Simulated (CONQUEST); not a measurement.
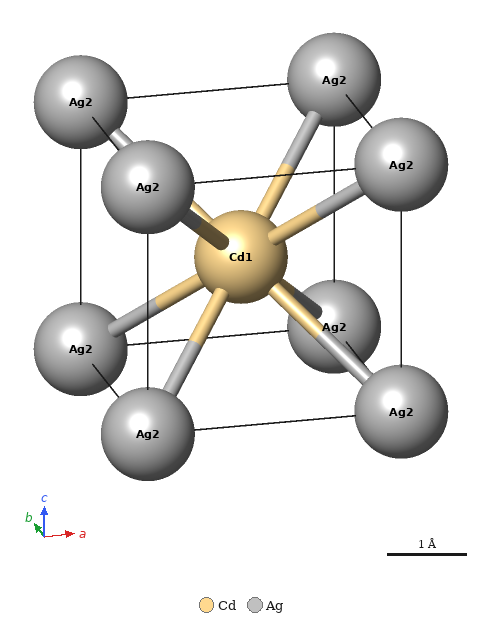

The input geometry (ball-and-stick view of the cell of the calculation, seen slightly off an axis; atoms are numbered from 1 in the order of the input).

**Run report: CdAg, molecular dynamics (part 1 of 2)**

The run: molecular dynamics of CdAg (Pm-3m, 2 atoms in the cell). Method and program: Kohn-Sham DFT of a periodic cell, PBEsol, PseudoDojo NC PBEsol, no spin polarisation (CONQUEST 1.3).

The structure derives from an entry of the Crystallography Open Database.

## Input file
```
IO.Title CdAg
IO.Coordinates coords.dat
IO.FractionalAtomicCoords F
IO.Iprint 2
IO.Iprint_init 1
General.NumberOfSpecies 2
General.PseudopotentialType hamann
General.DistanceUnits A
AtomMove.TypeOfRun md
Grid.GridCutoff 100
DM.SolutionMethod diagon
Diag.MPMesh T
Diag.GammaCentred T
Diag.MPMeshX 5
Diag.MPMeshY 5
Diag.MPMeshZ 5
Diag.kT 0.00183747
minE.SCTolerance 1e-5
SC.MaxIters 100
IO.AtomChargeOutput T
AtomMove.NumSteps 10
AtomMove.WriteExtXYZ T
AtomMove.OutputFreq 1
AtomMove.WriteXSF F
AtomMove.IonTemperature 1000
AtomMove.Timestep 1
MD.Ensemble nvt
General.RNGSeed 212
MD.Thermostat nhc
MD.tauT 20
%block ChemicalSpeciesLabel
1 112.410 Cd
2 107.870 Ag
%endblock
```

Run on 1 thread of AMD EPYC (Zen 5), 16 GiB of memory available, shared host.

Command:
```bash
Conquest
```

## Output
```
Simulation cell dimensions:     3.3300 A  x     3.3300 A  x     3.3300 A

      Atomic coordinates (A )
         Atom         X         Y         Z  Species
            1    3.1464    3.1464    3.1464        1
            2    0.0000    0.0000    0.0000        2

         Monkhorst-Pack mesh:   5 x   5 x   5 gamma-centred
        This calculation includes non-local pseudopotentials,
         with a maximum core radius of      7.24651550

    Job title: CdAg
    Job to be run: NVT MD run for    10 steps
      Initial ion temperature:  1000.000K

    Ground state search:
      Support functions represented with PAO basis
      1:1 PAO to SF mapping
      Non-spin-polarised electrons
      Solving for the K matrix using diagonalisation
      Using Fermi-Dirac smearing

    Integration grid size:     32 x   32 x   32

    Integration grid spacing:  0.104 A  x 0.104 A  x 0.104 A

    Number of species:  2
    --------------------------------------------------------
    |   #  mass (au)  Charge (e)  SF Rad (A )  NSF  Label  |
    --------------------------------------------------------
    |   1    112.410      20.000        3.642   19  Cd     |
    |   2    107.870      19.000        3.954   19  Ag     |
    --------------------------------------------------------
          SCF tolerance:                 0.00001000
          SCF iterations:               100

    LibXC version:  6. 2. 2
    Using the GGA functional Perdew, Burke & Ernzerhof SOL
    Using the GGA functional Perdew, Burke & Ernzerhof SOL

           radial cut-off to be used is taken to be max PAO cut-off radius for this species:    6.684721

           greatest ang. mom. for making density from PAOs:  2

           radial cut-off to be used is taken to be max PAO cut-off radius for this species:    7.246516

           greatest ang. mom. for making density from PAOs:  2
    Minimum blocs/proc is      512. Maximum blocs/proc is      512
    set_atom_dens: In set_atomic_density, electrons :      39.000000000000
 matrix_size & matrix_size_padH =           38          38

    Screened ion int: energy:    -273.596370458048 Ha

    md_run: starting MD run with     10 steps
    init_md: MD ensemble is nvt
    init_vel: initial kinetic energy is    1000.000 K
    init_thermo: starting
    init_nhc: Parameters:
       Number of NHC thermostats n_nhc =          5
       NHC velocity drag factor t_drag =      1.00000000
       Multiple time step order  n_mts =          1
       Yoshida-Suzuki order      n_ys  =          1
      YS time steps:          1.00
      ion  NHC masses:    0.192516    0.032086    0.032086    0.032086    0.032086
    init_thermo: Thermostat type: nhc
    init_thermo: Extended system: T
    init_thermo:Target temperature        T_ext =    1000.00
    init_thermo:Coupling time period      tau_T =      20.00
    init_baro:Barostat type:   none
    init_baro:Extended system: T
      PulayMixSC: Starting Pulay mixing, A_up =  0.500 A_dn =  0.500
      PulayMixSC: Spin non-polarised calculation.
          Harris-Foulkes Energy            :      -330.112386252475858 Ha
          Free Energy (E-TS)               :      -330.112615010342267 Ha
      PulayMixSC: Pulay iteration     1 residual:              0.24777E-02
          Harris-Foulkes Energy            :      -330.096562080055037 Ha
          Free Energy (E-TS)               :      -330.096729412842876 Ha
      PulayMixSC: Pulay iteration     2 residual:              0.64799E-03
          Harris-Foulkes Energy            :      -330.095392280249314 Ha
          Free Energy (E-TS)               :      -330.095562025992876 Ha
      PulayMixSC: Pulay iteration     3 residual:              0.30384E-03
          Harris-Foulkes Energy            :      -330.095286572636837 Ha
          Free Energy (E-TS)               :      -330.095455473067773 Ha
      PulayMixSC: Pulay iteration     4 residual:              0.11276E-03
          Harris-Foulkes Energy            :      -330.095273067332698 Ha
          Free Energy (E-TS)               :      -330.095441917759672 Ha
      PulayMixSC: Pulay iteration     5 residual:              0.64545E-05
      PulayMixSC: Reached SCF tolerance of  0.64545E-05 after      5 iterations
      | Number of electrons      =        39.000031
      | GS Energy as E-(1/2)TS   =      -330.095357492546214 Ha
      | Free Energy as E-TS      =      -330.095441917759672 Ha
      |* Harris-Foulkes energy   =      -330.095273067332698 Ha
      |* DFT total energy        =      -330.095273000931797 Ha

      force: Maximum force :        0.00000000(Ha/A ) on atom         2 in z direction
      force: Force Residual:        0.00000000 Ha/A
      force: Total stress:         -0.25574549    -0.25574549    -0.25574549 GPa
      force: Average pressure:      0.25574549 GPa

      get_E_and_F: Change in energy during last step of electronic optimisation:  0.13505E-04

    MD step:      0 KE:         0.00950030 Ha IntEnergy:        -330.09527307 Ha TotalEnergy:        -330.08577277 Ha
    Ionic temperature       :   1000.00000000 K
    write_md_data: starting

    md_run: iteration     1
    integrate_pt: first call
    update_pos_and_box: starting

    Screened ion int: energy:    -273.596326736724 Ha

      PulayMixSC: Starting Pulay mixing, A_up =  0.500 A_dn =  0.500
      PulayMixSC: Spin non-polarised calculation.
          Harris-Foulkes Energy            :      -330.095268999893506 Ha
          Free Energy (E-TS)               :      -330.095437849679683 Ha
      PulayMixSC: Pulay iteration     1 residual:              0.62280E-05
      PulayMixSC: reached SCF residual of  0.62280E-05 after      1 iterations
      | Number of electrons      =        39.000000
      | GS Energy as E-(1/2)TS   =      -330.095353424786595 Ha
      | Free Energy as E-TS      =      -330.095437849679683 Ha
      |* Harris-Foulkes energy   =      -330.095268999893506 Ha
      |* DFT total energy        =      -330.095268643761187 Ha

      force: Maximum force :        0.00673668(Ha/A ) on atom         1 in y direction
      force: Force Residual:        0.00506776 Ha/A
      force: Total stress:         -0.22529070    -0.12963827    -0.22513164 GPa
      force: Average pressure:      0.19335354 GPa

      get_E_and_F: Change in energy during last step of electronic optimisation: -0.33010E+03
    integrate_pt: second call

    MD step:      1 KE:         0.00787893 Ha IntEnergy:        -330.09526900 Ha TotalEnergy:        -330.08739007 Ha
    Ionic temperature       :    829.33486900 K
    Maximum force:               0.00673668 Ha/A
    Force Residual:              0.00506776 Ha/A
    Energy change:               0.00000407 Ha
    Conserved quantity H'   :   -330.08211213 Ha
    Components of conserved quantity
    Kinetic energy          :      0.00787893 Ha
    Potential energy        :   -330.09526900 Ha
    Nose-Hoover energy      :      0.00816119 Ha

      Simulation cell dimensions:     3.3300 A  x     3.3300 A  x     3.3300 A

      Atomic coordinates (A )
         Atom         X         Y         Z  Species
            1    3.1463    3.1384    3.1464        1
            2    0.0001    0.0084    0.0000        2
    get_T_and_KE: KE:     0.006573 Ha
    get_T_and_KE: T:    691.870818 K
    get_P_and_stress:  P:     0.710721 GPa
    get_P_and_stress: PV:     0.000000 Ha
    write_md_data: starting

    md_run: iteration     2
    integrate_pt: first call
    update_pos_and_box: starting

    Screened ion int: energy:    -273.596222915059 Ha

      PulayMixSC: Starting Pulay mixing, A_up =  0.500 A_dn =  0.500
      PulayMixSC: Spin non-polarised calculation.
          Harris-Foulkes Energy            :      -330.095251856587709 Ha
          Free Energy (E-TS)               :      -330.095420665453446 Ha
      PulayMixSC: Pulay iteration     1 residual:              0.45805E-05
      PulayMixSC: reached SCF residual of  0.45805E-05 after      1 iterations
      | Number of electrons      =        39.000000
      | GS Energy as E-(1/2)TS   =      -330.095336261020577 Ha
      | Free Energy as E-TS      =      -330.095420665453446 Ha
      |* Harris-Foulkes energy   =      -330.095251856587709 Ha
      |* DFT total energy        =      -330.095251718191264 Ha

      force: Maximum force :        0.00486151(Ha/A ) on atom         1 in y direction
      force: Force Residual:        0.00384078 Ha/A
      force: Total stress:         -0.29130104    -0.14773708    -0.29136101 GPa
      force: Average pressure:      0.24346638 GPa

      get_E_and_F: Change in energy during last step of electronic optimisation: -0.33010E+03
    integrate_pt: second call

    MD step:      2 KE:         0.00552101 Ha IntEnergy:        -330.09525186 Ha TotalEnergy:        -330.08973084 Ha
    Ionic temperature       :    581.14104185 K
    Maximum force:               0.00486151 Ha/A
    Force Residual:              0.00384078 Ha/A
    Energy change:               0.00001714 Ha
    Conserved quantity H'   :   -330.08156965 Ha
    Components of conserved quantity
    Kinetic energy          :      0.00552101 Ha
    Potential energy        :   -330.09525186 Ha
    Nose-Hoover energy      :      0.00999727 Ha

      Simulation cell dimensions:     3.3300 A  x     3.3300 A  x     3.3300 A

      Atomic coordinates (A )
         Atom         X         Y         Z  Species
            1    3.1463    3.1316    3.1463        1
            2    0.0001    0.0154    0.0001        2
    get_T_and_KE: KE:     0.004746 Ha
    get_T_and_KE: T:    499.527548 K
    get_P_and_stress:  P:     0.617003 GPa
    get_P_and_stress: PV:     0.000000 Ha
    write_md_data: starting

    md_run: iteration     3
    integrate_pt: first call
    update_pos_and_box: starting

    Screened ion int: energy:    -273.596083510716 Ha

      PulayMixSC: Starting Pulay mixing, A_up =  0.500 A_dn =  0.500
      PulayMixSC: Spin non-polarised calculation.
          Harris-Foulkes Energy            :      -330.095233948275450 Ha
          Free Energy (E-TS)               :      -330.095402760258196 Ha
      PulayMixSC: Pulay iteration     1 residual:              0.71561E-05
      PulayMixSC: reached SCF residual of  0.71561E-05 after      1 iterations
      | Number of electrons      =        39.000000
      | GS Energy as E-(1/2)TS   =      -330.095318354266794 Ha
      | Free Energy as E-TS      =      -330.095402760258196 Ha
      |* Harris-Foulkes energy   =      -330.095233948275450 Ha
      |* DFT total energy        =      -330.095233470818016 Ha

      force: Maximum force :        0.00577040(Ha/A ) on atom         1 in y direction
      force: Force Residual:        0.00492885 Ha/A
      force: Total stress:         -0.15197961     0.07156282    -0.15152557 GPa
      force: Average pressure:      0.07731412 GPa

      get_E_and_F: Change in energy during last step of electronic optimisation: -0.33010E+03
    integrate_pt: second call

    MD step:      3 KE:         0.00413552 Ha IntEnergy:        -330.09523395 Ha TotalEnergy:        -330.09109843 Ha
    Ionic temperature       :    435.30391022 K
    Maximum force:               0.00577040 Ha/A
    Force Residual:              0.00492885 Ha/A
    Energy change:               0.00001791 Ha
    Conserved quantity H'   :   -330.08110116 Ha
    Components of conserved quantity
    Kinetic energy          :      0.00413552 Ha
    Potential energy        :   -330.09523395 Ha
    Nose-Hoover energy      :      0.01110237 Ha

      Simulation cell dimensions:     3.3300 A  x     3.3300 A  x     3.3300 A

      Atomic coordinates (A )
         Atom         X         Y         Z  Species
            1    3.1463    3.1258    3.1463        1
            2    0.0001    0.0215    0.0001        2
    get_T_and_KE: KE:     0.003701 Ha
    get_T_and_KE: T:    389.561415 K
    get_P_and_stress:  P:     0.368621 GPa
    get_P_and_stress: PV:     0.000000 Ha
    write_md_data: starting

    md_run: iteration     4
    integrate_pt: first call
    update_pos_and_box: starting

    Screened ion int: energy:    -273.595918786062 Ha

      PulayMixSC: Starting Pulay mixing, A_up =  0.500 A_dn =  0.500
      PulayMixSC: Spin non-polarised calculation.
          Harris-Foulkes Energy            :      -330.095211443521862 Ha
          Free Energy (E-TS)               :      -330.095380147761546 Ha
      PulayMixSC: Pulay iteration     1 residual:              0.11977E-04
          Harris-Foulkes Energy            :      -330.095210878273917 Ha
          Free Energy (E-TS)               :      -330.095379652663098 Ha
      PulayMixSC: Pulay iteration     2 residual:              0.51208E-05
      PulayMixSC: Reached SCF tolerance of  0.51208E-05 after      2 iterations
      | Number of electrons      =        39.000015
      | GS Energy as E-(1/2)TS   =      -330.095295265468508 Ha
      | Free Energy as E-TS      =      -330.095379652663098 Ha
      |* Harris-Foulkes energy   =      -330.095210878273917 Ha
      |* DFT total energy        =      -330.095210639678498 Ha

      force: Maximum force :        0.00505084(Ha/A ) on atom         1 in y direction
      force: Force Residual:        0.00494074 Ha/A
      force: Total stress:         -0.17074893     0.12141637    -0.17080296 GPa
      force: Average pressure:      0.07337851 GPa

      get_E_and_F: Change in energy during last step of electronic optimisation:  0.56525E-06
    integrate_pt: second call

    MD step:      4 KE:         0.00334785 Ha IntEnergy:        -330.09521088 Ha TotalEnergy:        -330.09186303 Ha
    Ionic temperature       :    352.39412299 K
    Maximum force:               0.00505084 Ha/A
    Force Residual:              0.00494074 Ha/A
    Energy change:               0.00002307 Ha
    Conserved quantity H'   :   -330.08076066 Ha
    Components of conserved quantity
    Kinetic energy          :      0.00334785 Ha
    Potential energy        :   -330.09521088 Ha
    Nose-Hoover energy      :      0.01176076 Ha

      Simulation cell dimensions:     3.3300 A  x     3.3300 A  x     3.3300 A

      Atomic coordinates (A )
         Atom         X         Y         Z  Species
            1    3.1462    3.1206    3.1463        1
            2    0.0002    0.0269    0.0001        2
    get_T_and_KE: KE:     0.003107 Ha
    get_T_and_KE: T:    326.994369 K
    get_P_and_stress:  P:     0.317899 GPa
    get_P_and_stress: PV:     0.000000 Ha
    write_md_data: starting

    md_run: iteration     5
    integrate_pt: first call
    update_pos_and_box: starting

    Screened ion int: energy:    -273.595731975734 Ha

      PulayMixSC: Starting Pulay mixing, A_up =  0.500 A_dn =  0.500
      PulayMixSC: Spin non-polarised calculation.
          Harris-Foulkes Energy            :      -330.095185628691411 Ha
          Free Energy (E-TS)               :      -330.095354298156394 Ha
      PulayMixSC: Pulay iteration     1 residual:              0.10031E-04
          Harris-Foulkes Energy            :      -330.095185229063020 Ha
          Free Energy (E-TS)               :      -330.095353958020382 Ha
      PulayMixSC: Pulay iteration     2 residual:              0.41762E-05
      PulayMixSC: Reached SCF tolerance of  0.41762E-05 after      2 iterations
      | Number of electrons      =        39.000015
      | GS Energy as E-(1/2)TS   =      -330.095269593541673 Ha
      | Free Energy as E-TS      =      -330.095353958020382 Ha
      |* Harris-Foulkes energy   =      -330.095185229063020 Ha
      |* DFT total energy        =      -330.095185070976697 Ha

      force: Maximum force :        0.00575443(Ha/A ) on atom         1 in y direction
      force: Force Residual:        0.00571684 Ha/A
      force: Total stress:         -0.15976114     0.20001470    -0.15962743 GPa
      force: Average pressure:      0.03979129 GPa

      get_E_and_F: Change in energy during last step of electronic optimisation:  0.39963E-06
    integrate_pt: second call

    MD step:      5 KE:         0.00289958 Ha IntEnergy:        -330.09518523 Ha TotalEnergy:        -330.09228565 Ha
    Ionic temperature       :    305.20925464 K
    Maximum force:               0.00575443 Ha/A
    Force Residual:              0.00571684 Ha/A
    Energy change:               0.00002565 Ha
    Conserved quantity H'   :   -330.08052489 Ha
    Components of conserved quantity
    Kinetic energy          :      0.00289958 Ha
    Potential energy        :   -330.09518523 Ha
    Nose-Hoover energy      :      0.01219310 Ha

      Simulation cell dimensions:     3.3300 A  x     3.3300 A  x     3.3300 A

      Atomic coordinates (A )
         Atom         X         Y         Z  Species
            1    3.1462    3.1157    3.1463        1
            2    0.0002    0.0320    0.0001        2
    get_T_and_KE: KE:     0.002771 Ha
    get_T_and_KE: T:    291.690613 K
    get_P_and_stress:  P:     0.257912 GPa
    get_P_and_stress: PV:     0.000000 Ha
    write_md_data: starting

    md_run: iteration     6
    integrate_pt: first call
    update_pos_and_box: starting

    Screened ion int: energy:    -273.595523068685 Ha

      PulayMixSC: Starting Pulay mixing, A_up =  0.500 A_dn =  0.500
      PulayMixSC: Spin non-polarised calculation.
          Harris-Foulkes Energy            :      -330.095156982098160 Ha
          Free Energy (E-TS)               :      -330.095325613612829 Ha
      PulayMixSC: Pulay iteration     1 residual:              0.82357E-05
      PulayMixSC: reached SCF residual of  0.82357E-05 after      1 iterations
      | Number of electrons      =        39.000000
      | GS Energy as E-(1/2)TS   =      -330.095241297855466 Ha
      | Free Energy as E-TS      =      -330.095325613612829 Ha
      |* Harris-Foulkes energy   =      -330.095156982098160 Ha
      |* DFT total energy        =      -330.095156351312767 Ha

      force: Maximum force :        0.00793118(Ha/A ) on atom         1 in y direction
      force: Force Residual:        0.00727606 Ha/A
      force: Total stress:         -0.42257821    -0.02838820    -0.42221138 GPa
      force: Average pressure:      0.29105926 GPa
```

Timing: the PBEsol dynamics run behind this took 86 s of wall time on one thread of AMD EPYC 9R45 (Zen 5). The machine was shared with other jobs, which can slow a run.
